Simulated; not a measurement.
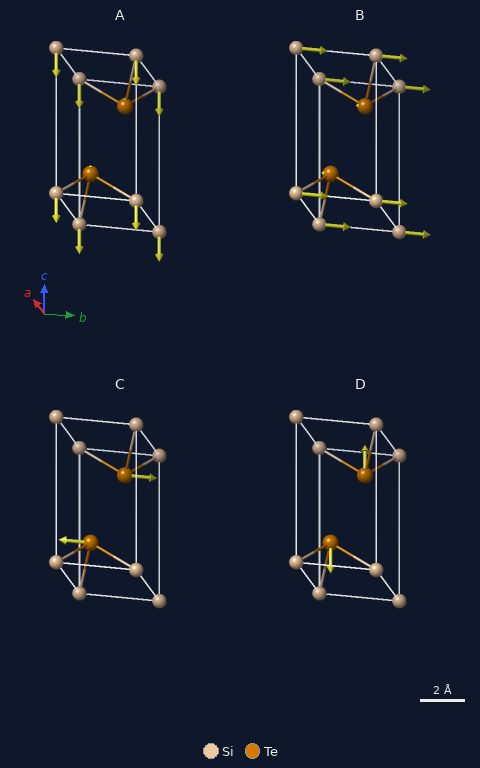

Four optical modes of a crystal of SiTe2 at the zone centre, in no order (one member of each degenerate set). The yellow arrows give the relative displacements of the atoms. A ball-and-stick model of the cell of the calculation, seen from a free direction.

The calculation used DFT PBE, scalar-relativistic, plane waves, PAW. Settings: plane-wave cutoff 420 eV; k-point mesh 12 × 12 × 8; occupations fermi dirac; smearing width 0.15 eV; no spin polarisation.

The frequencies depend somewhat on the k-mesh and the smearing.

Q: Order them from the lowest to the highest frequency (imaginary ones first).

A: C (79 cm⁻¹), D (138 cm⁻¹), B (196 cm⁻¹), A (290 cm⁻¹). C, E_g: The Si atoms stay at rest; all motion is along b; atoms of one kind move against one another, with no net shift of their sublattice. D, A₁g: The Si atoms stay at rest; all motion is along c; atoms of one kind move against one another, with no net shift of their sublattice. B, E_u: The Si sublattice moves against the Te sublattice, along b; the kinetic energy is shared as Si 90 %, Te 10 %. A, A₂u: The Si sublattice moves against the Te sublattice, along c; the kinetic energy is shared as Si 90 %, Te 10 %. The crystal is metallic in this run.

A run of the PBE phonon calculation behind this needed 10 min of wall time on one thread of Intel Xeon Platinum 8259CL (Skylake/Cascade Lake), with a peak memory of 1.7 GiB. Command: `dft run input.yaml --threads 1 --pin off --max-ram 2560MiB --backend cpu --events-out ev --progress --plain --runs-dir out`. The host was shared, so the time is rough. The program was a development build.
